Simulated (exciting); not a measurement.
# Te2Pt (Moncheite) (P-3m1) in exciting: single point with PBE

Aim: the single point of Te2Pt (Moncheite) with PBE.

All numbers are computed with exciting sodium; they aren't measurements. Logs are shortened: lines on timing, memory, paths and dates and some standing lists are left out, and cuts for length are marked.

## Step 1: The structure

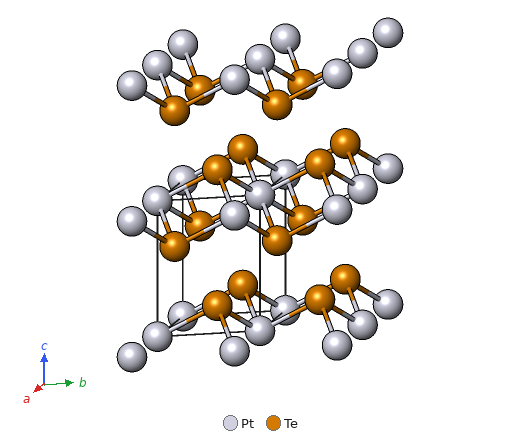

The structure, seen slightly off an axis (platinum light grey, tellurium orange).

## Step 2: Single point, PBE

Contents of input.xml:

```xml
<input>
  <title>Te2Pt</title>
  <structure speciespath="./" tshift="false">
    <crystal scale="1">
      <basevect>7.577801759749 0.000000000000 0.000000000000</basevect>
      <basevect>-3.788900879875 6.562568828831 0.000000000000</basevect>
      <basevect>0.000000000000 0.000000000000 9.828465574179</basevect>
    </crystal>
    <species speciesfile="Pt.xml" rmt="2.3">
      <atom coord="0.000000000000 0.000000000000 0.000000000000"/>
    </species>
    <species speciesfile="Te.xml" rmt="2.3">
      <atom coord="0.666666666700 0.333333333300 0.750000000000"/>
      <atom coord="0.333333333300 0.666666666700 0.250000000000"/>
    </species>
  </structure>
  <groundstate do="fromscratch" ngridk="8 8 5" rgkmax="9" gmaxvr="14" lmaxapw="10" lmaxmat="10" lmaxvr="8" xctype="GGA_PBE" stype="Gaussian" swidth="0.00040424" nempty="16" ValenceRelativity="iora*" epsengy="1e-05" epspot="1e-05" maxscl="60" tforce="true" outputlevel="normal"/>
</input>
```

Potentials or basis: all-electron LAPW+lo, shipped species files, valence relativity iora*.

Run with:

```sh
$ OMP_NUM_THREADS=1 exciting_smp
```

INFO.OUT:

```text
================================================================================
EXCITING SODIUM started
[... 10 lines left out ...]

 Lattice vectors (cartesian) :
      7.5778017597      0.0000000000      0.0000000000
     -3.7889008799      6.5625688288      0.0000000000
      0.0000000000      0.0000000000      9.8284655742

 Reciprocal lattice vectors (cartesian) :
      0.8291567273      0.4787138597     -0.0000000000
      0.0000000000      0.9574277194      0.0000000000
      0.0000000000     -0.0000000000      0.6392844600

 Unit cell volume                           :     488.7680756814
 Brillouin zone volume                      :       0.5075008491

 Species :    1 (Pt)
     parameters loaded from                 :    Pt.xml
     name                                   :    platinum
     nuclear charge                         :     -78.00000000
     electronic charge                      :      78.00000000
     atomic mass                            :  355605.43990000
     muffin-tin radius                      :       2.30000000
     # of radial points in muffin-tin       :     450

     atomic positions (lattice) :
       1 :   0.00000000  0.00000000  0.00000000

 Species :    2 (Te)
     parameters loaded from                 :    Te.xml
     name                                   :    tellurium
     nuclear charge                         :     -52.00000000
     electronic charge                      :      52.00000000
     atomic mass                            :  232600.57070000
     muffin-tin radius                      :       2.30000000
     # of radial points in muffin-tin       :     400

     atomic positions (lattice) :
       1 :   0.66666667  0.33333333  0.75000000
       2 :   0.33333333  0.66666667  0.25000000

 Total number of atoms per unit cell        :       3

 Spin treatment                             :    spin-unpolarised

 Number of Bravais lattice symmetries       :      24
 Number of crystal symmetries               :      12
[... 34 lines left out ...]

 Smearing scheme                            :    Gaussian
 Smearing width                             :       0.00040424

 Using multisecant Broyden potential mixing
[... 16 lines left out ...]
+ SCF iteration number :    1                                                  +
++++++++++++++++++++++++++++++++++++++++++++++++++++++++++++++++++++++++++++++++
 Total energy                               :    -32019.18582229
 _______________________________________________________________
 Fermi energy                               :         0.35548742
 Kinetic energy                             :     35502.28180211
 Coulomb energy                             :    -66812.02360079
 Exchange energy                            :      -698.98340929
 Correlation energy                         :       -10.46061432
[... 580 lines left out ...]
 RMS change in effective potential (target) :  0.172566E-08  ( 0.100000E-04)
 Absolute change in total energy   (target) :  0.119338E-05  ( 0.100000E-04)
 Charge distance                   (target) :  0.348730E-09  ( 0.100000E-04)
 Abs. change in max-nonIBS-force   (target) :  0.129647E-06  ( 0.500000E-04)

++++++++++++++++++++++++++++++++++++++++++++++++++++++++++++++++++++++++++++++++
| Convergency criteria checked for the last 2 iterations                       +
| Convergence targets achieved. Performing final SCF iteration                 +
++++++++++++++++++++++++++++++++++++++++++++++++++++++++++++++++++++++++++++++++
 Total energy                               :    -32040.57223724
 _______________________________________________________________
 Fermi energy                               :         0.33734691
 Kinetic energy                             :     35485.75021836
 Coulomb energy                             :    -66816.53957820
 Exchange energy                            :      -699.31956442
 Correlation energy                         :       -10.46331299

 DOS at Fermi energy (states/Ha/cell)       :        53.82067679

 Electron charges :
     core                                   :       120.00000000
     core leakage                           :         0.00635034
     valence                                :        62.00000000
     interstitial                           :         8.09934541
     charge in muffin-tin spheres :
                  atom     1    Pt          :        75.86376655
                  atom     2    Te          :        49.01844402
                  atom     3    Te          :        49.01844402
     total charge in muffin-tins            :       173.90065459
     total charge                           :       182.00000000

++++++++++++++++++++++++++++++++++++++++++++++++++++++++++++++++++++++++++++++++
+ Self-consistent loop stopped                                                 +
++++++++++++++++++++++++++++++++++++++++++++++++++++++++++++++++++++++++++++++++
 STATE.OUT is written

--------------------------------------------------------------------------------
- Writing atomic positions and forces                                          -
--------------------------------------------------------------------------------

 Atomic positions (lattice) :
 atom     1  Pt  :     0.00000000    0.00000000    0.00000000
 atom     2  Te  :     0.66666667    0.33333333    0.75000000
 atom     3  Te  :     0.33333333    0.66666667    0.25000000

 Total atomic forces including IBS (cartesian) :
 atom     1  Pt  :     0.00000000    0.00000000    0.00000000
 atom     2  Te  :    -0.00000000   -0.00000000   -0.01947434
 atom     3  Te  :     0.00000000   -0.00000000    0.01947434

 Atomic force components including IBS (cartesian) :
 atom     1  Pt  :     0.00000000    0.00000000    0.00000000   HF force
                 :    -0.00000000    0.00000000    0.00000000   core correction
                 :     0.00000000    0.00000000    0.00000000   IBS correction
 atom     2  Te  :    -0.00000000   -0.00000000   -0.60089243   HF force
                 :     0.00000000   -0.00000000    0.78587134   core correction
                 :    -0.00000000   -0.00000000   -0.20445325   IBS correction
 atom     3  Te  :     0.00000000    0.00000000    0.60089243   HF force
                 :    -0.00000000    0.00000000   -0.78587134   core correction
                 :     0.00000000    0.00000000    0.20445325   IBS correction

********************************************************************************
* Groundstate module stopped                                                   *
********************************************************************************

--------------------------------------------------------------------------------
- CAUTION! Warnings have been written in file WARNING.OUT !                    -
--------------------------------------------------------------------------------
================================================================================
| EXCITING SODIUM stopped                                                      =
================================================================================
```

WARNINGS.OUT:

```text
Inversion symmetry is present. Consider using input%groundstate%solver%type = "inversionsymmetry"
```

It took 5.3 min on 1 thread of Intel Xeon Platinum 8375C at 2.90GHz (Ice Lake), shared host; peak memory 0.19 GiB.

What came out:

```
Free energy                                       : -871868.3868 eV
Largest force                                     : 1.001 eV/Å
Band gap on the k mesh                            : none (metal or under the smearing width)
All electrons inside the program's atomic spheres : Pt 75.86; Te 49.02 (radii Pt 2.3, Te 2.3 bohr)
```

Forces on the atoms (eV/Å):
```
Pt   0.000  0.000  0.000
Te   0.000  0.000 -1.001
Te   0.000  0.000  1.001
```
